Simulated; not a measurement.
Run report: C₃₂N, nudged elastic band (part 1 of 5)

- system: C₃₂N (defect cell, 33 atoms in the cell)
- method: DFT PBE+D3(BJ), scalar-relativistic, plane waves, PAW, spin-polarised

The structure derives from a Materials Project entry. It belongs to a series of runs on one base structure; here: climbing-image band for the jump of N by 1.09 A.

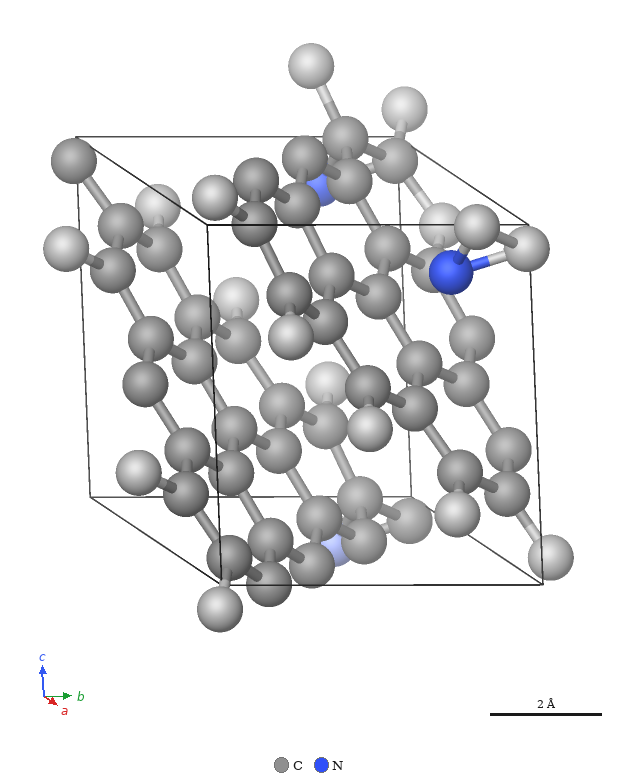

Fig. 1: The starting structure (ball-and-stick view of the cell of the calculation, seen slightly off an axis; neighbours outside the cell are drawn fainter). Near neighbours in the crystal (not all of them lie inside the picture): C has 3 C at 1.40 to 1.46 Å; C has 3 C at 1.46 to 1.52 Å and 1 N at 1.44 to 1.45 Å; N has 2 C at 1.44 to 1.45 Å.

Input file:
```yaml
crystal:
  lattice:
    - [5.6709571555, 0.0, -3.4026574436]
    - [-2.867743478, -4.9298468454, -3.3594911955]
    - [-2.867743478, 4.9298468454, -3.3594911955]
  atoms:
    - { symbol: C, position: [0.4178946698, 0.0421981179, 0.5416028318] }
    - { symbol: C, position: [0.6562938512, 0.7799330332, 0.5307114409] }
    - { symbol: C, position: [0.8975364813, 0.5202332229, 0.5216215716] }
    - { symbol: C, position: [0.4160649373, 0.2915809887, 0.2908638746] }
    - { symbol: C, position: [0.1657792492, 0.2903052648, 0.5391403106] }
    - { symbol: C, position: [0.6670137269, 0.0426322984, 0.2929090788] }
    - { symbol: C, position: [0.9162437467, 0.789118397, 0.2916543719] }
    - { symbol: C, position: [0.4210647284, 0.5429405695, 0.0431242637] }
    - { symbol: C, position: [0.1674719533, 0.5418319567, 0.2941606794] }
    - { symbol: C, position: [0.6653300626, 0.2911692295, 0.0412995214] }
    - { symbol: C, position: [0.9231337352, 0.0582057337, 0.0568577688] }
    - { symbol: C, position: [0.4185959437, 0.7898321234, 0.7917061437] }
    - { symbol: C, position: [0.1590757066, 0.7761402804, 0.0325602374] }
    - { symbol: C, position: [0.6480193455, 0.5210908533, 0.772930522] }
    - { symbol: C, position: [0.9083545684, 0.2835301312, 0.782924127] }
    - { symbol: C, position: [0.1811373393, 0.0571130835, 0.7974013799] }
    - { symbol: C, position: [0.5805136237, 0.9546093117, 0.455260298] }
    - { symbol: C, position: [0.8211524438, 0.6946637136, 0.4459420634] }
    - { symbol: C, position: [0.0757202851, 0.4503070881, 0.451424659] }
    - { symbol: C, position: [0.5842940305, 0.2092816244, 0.2093637863] }
    - { symbol: C, position: [0.3341527259, 0.2087390968, 0.4584749003] }
    - { symbol: C, position: [0.8378729318, 0.9647240086, 0.2134098465] }
    - { symbol: C, position: [0.0848851101, 0.7084190113, 0.2168197893] }
    - { symbol: C, position: [0.5780333457, 0.4512458831, 0.9512221064] }
    - { symbol: C, position: [0.3355950861, 0.4593941376, 0.2102207099] }
    - { symbol: C, position: [0.8353480993, 0.2132294595, 0.9624137032] }
    - { symbol: C, position: [0.0759456776, 0.9613347731, 0.9514666601] }
    - { symbol: C, position: [0.5722288374, 0.6951465531, 0.696105043] }
    - { symbol: C, position: [0.3446415648, 0.7096601946, 0.9608344651] }
    - { symbol: C, position: [0.809577848, 0.4309468917, 0.6840328988] }
    - { symbol: C, position: [0.0868391083, 0.2122596867, 0.7091356838] }
    - { symbol: C, position: [0.3384479987, 0.9640695514, 0.7124359647] }
    - { symbol: "N", position: [0.9932132195, 0.7557889704, 0.8660272117], spin: 0.43 }
basis:
  ecutwfc: 420
  xc_grid: 2
kpoints:
  mp_grid: { grid: [2, 2, 2], shift: [0.5, 0.5, 0.5] }
hamiltonian:
  xc: pbe
  dispersion: d3bj
scf:
  occupations: { method: gaussian, width: 0.02 }
output:
  forces: true
magnetization:
  spin_polarized: true
neb:
  images: 5
  f_tol: 0.05
  max_iterations: 70
  order_check: false
  final_atoms:
    - { symbol: C, position: [0.4210647284, 0.0431242637, 0.5429405695] }
    - { symbol: C, position: [0.6480193455, 0.772930522, 0.5210908533] }
    - { symbol: C, position: [0.8975364813, 0.5216215716, 0.5202332229] }
    - { symbol: C, position: [0.4160649373, 0.2908638746, 0.2915809887] }
    - { symbol: C, position: [0.1674719533, 0.2941606794, 0.5418319567] }
    - { symbol: C, position: [0.6653300626, 0.0412995214, 0.2911692295] }
    - { symbol: C, position: [0.9083545684, 0.782924127, 0.2835301312] }
    - { symbol: C, position: [0.4178946698, 0.5416028318, 0.0421981179] }
    - { symbol: C, position: [0.1657792492, 0.5391403106, 0.2903052648] }
    - { symbol: C, position: [0.6670137269, 0.2929090788, 0.0426322984] }
    - { symbol: C, position: [0.9231337352, 0.0568577688, 0.0582057337] }
    - { symbol: C, position: [0.4185959437, 0.7917061437, 0.7898321234] }
    - { symbol: C, position: [0.1811373393, 0.7974013799, 0.0571130835] }
    - { symbol: C, position: [0.6562938512, 0.5307114409, 0.7799330332] }
    - { symbol: C, position: [0.9162437467, 0.2916543719, 0.789118397] }
    - { symbol: C, position: [0.1590757066, 0.0325602374, 0.7761402804] }
    - { symbol: C, position: [0.5780333457, 0.9512221064, 0.4512458831] }
    - { symbol: C, position: [0.809577848, 0.6840328988, 0.4309468917] }
    - { symbol: C, position: [0.0757202851, 0.451424659, 0.4503070881] }
    - { symbol: C, position: [0.5842940305, 0.2093637863, 0.2092816244] }
    - { symbol: C, position: [0.3355950861, 0.2102207099, 0.4593941376] }
    - { symbol: C, position: [0.8353480993, 0.9624137032, 0.2132294595] }
    - { symbol: C, position: [0.0868391083, 0.7091356838, 0.2122596867] }
    - { symbol: C, position: [0.5805136237, 0.455260298, 0.9546093117] }
    - { symbol: C, position: [0.3341527259, 0.4584749003, 0.2087390968] }
    - { symbol: C, position: [0.8378729318, 0.2134098465, 0.9647240086] }
    - { symbol: C, position: [0.0759456776, 0.9514666601, 0.9613347731] }
    - { symbol: C, position: [0.5722288374, 0.696105043, 0.6951465531] }
    - { symbol: C, position: [0.3384479987, 0.7124359647, 0.9640695514] }
    - { symbol: C, position: [0.8211524438, 0.4459420634, 0.6946637136] }
    - { symbol: C, position: [0.0848851101, 0.2168197893, 0.7084190113] }
    - { symbol: C, position: [0.3446415648, 0.9608344651, 0.7096601946] }
    - { symbol: "N", position: [0.9932132195, 0.8660272117, 0.7557889704] }
```

Run on 4 threads of Intel Xeon (Granite Rapids), 16 GiB of memory available, shared host.

Launch command:
```bash
dft run input.yaml --threads 4 --pin off --max-ram 8192MiB --backend cpu --events-out ev --progress --plain --runs-dir out
```

What the program printed:
```
Warning: neb: disabling space-group detection — the band's intermediate images generally break the endpoint symmetry, so no spatial operation reduces the k-mesh or symmetrises the density, except that a semilocal band can use its path's symmetry ahead of convergence; time reversal is kept, so that k and −k are solved as one point where they differ and the mesh holds both, and exact exchange and, on two spinor components, a DFT+U term hold to it where the run has them: on two components no moment then forms, and a state that bears one, which a typed moment (crystal.atoms[].spin; refused beside efield: under a hybrid functional) reaches, can lie lower, under hf by electronvolts; crystal.symmetry.detect: false (a key that needs symmetry detection or time reversal refuses this as the deck is read) with time_reversal: false beside it drops time reversal too
Engine: dft, x86_64-unknown-linux-gnu
Pseudopotentials: kind: paw
Pseudopotential: C, paw, valence charge 4, recommended cutoff 420 eV (normal), C.paw
Pseudopotential: N, paw, valence charge 5, recommended cutoff 420 eV (normal), N.paw
Functional definition: PBE
  parameter kappa = 0.804
  parameter beta = 0.06672455060314922
  exchange = pbe_x(kappa = kappa, mu = beta*pi^2/3)
  correlation = pbe_c(beta = beta)
parallel-image band execution: 4 concurrent image workers
NEB image 0
Crystal: 33 atoms, lattice volume = 284.053 Å³
Basis set: ecut = 420 eV, 5517 PW (Γ), exchange–correlation on 90×90×90 points (8 copies of the dense FFT grid, shifted against one another)
Bands: 100, of which v1, the nominal top of the filled ones, is band 67 counted from 1 (66 counted from 0)
Symmetry: 1 space group operations
k-points: 4 of 8 (time reversal used)
Non-local potential: C, projectors of the file, l = 0: 2, l = 1: 2, l = 2: 1
Non-local potential: N, projectors of the file, l = 0: 2, l = 1: 2, l = 2: 1
PAW form: soft (Blöchl's): semilocal exchange-correlation on the pseudo side does not see the compensation charge
PAW one-centre angular grid: C, 110 points (default); XC on 64 Gauss nodes
PAW one-centre angular grid: N, 110 points (default); XC on 64 Gauss nodes
Initial density: superposition of atomic densities (chi_scale 0.1, normalization cell, long waves kept (reshape's long-wave potential 0.19 eV rms))
Starting moments: Σ|m| = 0.43 μB on 1 of 33 sites
Initial wavefunctions: pseudopotential atomic-orbital guess
Functional: x = pbe(κ = 0.804, μ = 0.2195149727645171), c = pbe(β = 0.06672455060314922)
SCF iter   1: F=—  HF=-8430.142946 eV  |F-HF|=—  |Δ(HF+E_count)|=         —  Δρ=6.72e-2 (↑6.57e-2 ↓6.72e-2)  dr2=4.45e1  dr2_m=2.48e-1  M=1.000 μB ∫|m|=1.020 μB  β_m=1.00  ethr=3.10e-3  ⟨swp⟩=6.2  Hψ=3556  notcnv=0  defer=110
preconditioner: auto → Resta (q_TF=auto, 2.404 Å⁻¹)  ε∞=3.5  [insulator: Δε(μ)=0.309 eV  Ē_g=16.152 eV  σ=0.020 eV  W_gap=1.00  n_scr=74 (ndim 8)  ℏωp=25.4 eV  f_vac=0.000  D(μ)=0.00/eV (n_scr^D=0)  ε∞_Penn≈3.5]
spin=Collinear: Resta preconditioning applied to the charge; magnetization (m = ρ↑ − ρ↓) channel mixes plain (no charge-response kernel on spin).
SCF iter   2: F=—  HF=-8421.871153 eV  |F-HF|=—  |Δ(HF+E_count)|=    8.27e0  Δρ=4.61e-2 (↑4.61e-2 ↓4.61e-2)  dr2=2.16e1  dr2_m=2.21e-2  M=1.000 μB ∫|m|=1.069 μB  β_m=1.00  ethr=3.10e-3  ⟨swp⟩=2.0  Hψ=1478  notcnv=0  defer=213
SCF iter   3: F=—  HF=-8413.611460 eV  |F-HF|=—  |Δ(HF+E_count)|=    8.26e0  Δρ=1.70e-2 (↑7.93e-3 ↓1.70e-2)  dr2=1.78e0  dr2_m=1.26e-1  M=0.500 μB ∫|m|=0.640 μB  β_m=0.30  ethr=3.10e-3  ⟨swp⟩=3.0  Hψ=1392  notcnv=0  defer=211
SCF iter   4: F=—  HF=-8413.680996 eV  |F-HF|=—  |Δ(HF+E_count)|=   6.95e-2  Δρ=9.40e-3 (↑7.96e-3 ↓9.40e-3)  dr2=1.13e0  dr2_m=3.92e-3  M=1.000 μB ∫|m|=1.071 μB  β_m=1.00  ethr=1.34e-3  ⟨swp⟩=2.5  Hψ=1535  notcnv=0  defer=212
SCF iter   5: F=—  HF=-8413.486005 eV  |F-HF|=—  |Δ(HF+E_count)|=   1.95e-1  Δρ=4.69e-3 (↑4.25e-3 ↓4.69e-3)  dr2=1.74e-1  dr2_m=7.02e-4  M=1.000 μB ∫|m|=1.088 μB  β_m=1.00  ethr=8.49e-4  ⟨swp⟩=2.4  Hψ=1203  notcnv=0  defer=213
SCF iter   6: F=—  HF=-8413.572671 eV  |F-HF|=—  |Δ(HF+E_count)|=   8.67e-2  Δρ=1.21e-2 (↑2.48e-3 ↓1.21e-2)  dr2=7.36e-1  dr2_m=7.65e-2  M=0.614 μB ∫|m|=0.723 μB  β_m=0.30  ethr=1.31e-4  ⟨swp⟩=2.8  Hψ=1376  notcnv=0  defer=211
SCF iter   7: F=—  HF=-8413.551915 eV  |F-HF|=—  |Δ(HF+E_count)|=   2.08e-2  Δρ=2.39e-3 (↑8.41e-4 ↓2.39e-3)  dr2=2.53e-2  dr2_m=4.09e-3  M=1.000 μB ∫|m|=1.077 μB  β_m=1.00  ethr=1.31e-4  ⟨swp⟩=2.6  Hψ=1238  notcnv=0  defer=211
SCF iter   8: F=—  HF=-8413.556536 eV  |F-HF|=—  |Δ(HF+E_count)|=   4.62e-3  Δρ=1.19e-3 (↑5.88e-4 ↓1.19e-3)  dr2=9.44e-3  dr2_m=3.47e-4  M=1.000 μB ∫|m|=1.092 μB  β_m=1.00  ethr=1.90e-5  ⟨swp⟩=2.5  Hψ=1346  notcnv=0  defer=210
SCF iter   9: F=—  HF=-8413.558442 eV  |F-HF|=—  |Δ(HF+E_count)|=   1.91e-3  Δρ=7.72e-4 (↑5.66e-4 ↓7.72e-4)  dr2=6.07e-3  dr2_m=3.95e-5  M=1.000 μB ∫|m|=1.098 μB  β_m=0.30  ethr=7.10e-6  ⟨swp⟩=1.8  Hψ=600  notcnv=0  defer=210
Mixer restart at iter 9: flushing history
spin-set hold released at iteration 9 (site moments contracting): the magnetisation degrees of freedom join the quasi-Newton model from the next iteration; the mixer history was flushed
SCF iter  10: F=—  HF=-8413.559279 eV  |F-HF|=—  |Δ(HF+E_count)|=   8.37e-4  Δρ=3.54e-4 (↑3.54e-4 ↓3.06e-4)  dr2=7.42e-4  dr2_m=1.87e-5  M=1.000 μB ∫|m|=1.096 μB  β_m=0.39  ethr=4.56e-6  ⟨swp⟩=2.0  Hψ=1131  notcnv=0  defer=210
SCF iter  11: F=—  HF=-8413.560484 eV  |F-HF|=—  |Δ(HF+E_count)|=   1.21e-3  Δρ=1.89e-4 (↑1.89e-4 ↓1.54e-4)  dr2=1.76e-4  dr2_m=1.33e-5  M=1.000 μB ∫|m|=1.096 μB  β_m=0.57  ethr=5.58e-7  ⟨swp⟩=2.0  Hψ=1107  notcnv=0  defer=210
SCF iter  12: F=—  HF=-8413.560934 eV  |F-HF|=—  |Δ(HF+E_count)|=   4.50e-4  Δρ=6.35e-5 (↑3.14e-5 ↓6.35e-5)  dr2=8.52e-6  dr2_m=3.22e-6  M=1.000 μB ∫|m|=1.097 μB  β_m=0.73  ethr=1.32e-7  ⟨swp⟩=2.0  Hψ=1126  notcnv=0  defer=210
SCF iter  13: F=—  HF=-8413.560806 eV  |F-HF|=—  |Δ(HF+E_count)|=   1.29e-4  Δρ=3.98e-5 (↑1.40e-5 ↓3.98e-5)  dr2=3.84e-6  dr2_m=1.26e-6  M=1.000 μB ∫|m|=1.098 μB  β_m=0.86  ethr=6.41e-9  ⟨swp⟩=2.0  Hψ=1205  notcnv=0  defer=210
SCF iter  14: F=—  HF=-8413.560809 eV  |F-HF|=—  |Δ(HF+E_count)|=   2.70e-6  Δρ=1.38e-5 (↑4.39e-6 ↓1.38e-5)  dr2=7.09e-7  dr2_m=1.61e-7  M=1.000 μB ∫|m|=1.098 μB  β_m=0.93  ethr=2.89e-9  ⟨swp⟩=2.2  Hψ=1127  notcnv=0  defer=210
SCF iter  15: F=—  HF=-8413.560809 eV  |F-HF|=—  |Δ(HF+E_count)|=   1.04e-7  Δρ=5.97e-6 (↑4.77e-6 ↓5.97e-6)  dr2=2.65e-7  dr2_m=2.63e-8  M=1.000 μB ∫|m|=1.098 μB  β_m=0.87  ethr=5.33e-10  ⟨swp⟩=2.0  Hψ=1122  notcnv=0  defer=210
SCF iter  16: F=-8413.560809 eV  HF=-8413.560809 eV  |F-HF|=6.08e-10  |Δ(HF+E_count)|=   1.61e-8  Δρ=1.20e-6 (↑5.58e-7 ↓1.20e-6)  dr2=5.30e-9  dr2_m=1.05e-9  M=1.000 μB ∫|m|=1.098 μB  ethr=7.52e-11  ⟨swp⟩=4.0  Hψ=2282  notcnv=0
SCF 1 converged in 16 iterations: F = -8413.560809 eV  dr2 = 5.30e-9
  greatest PAW one-centre occupation: 0.846 electrons in one spin orbital (limit 2), on the N atom at site 32 (counted from 0), in its partial waves of l = 0
NSCF: frozen V_eff on 4 k-points
NEB image 6
```
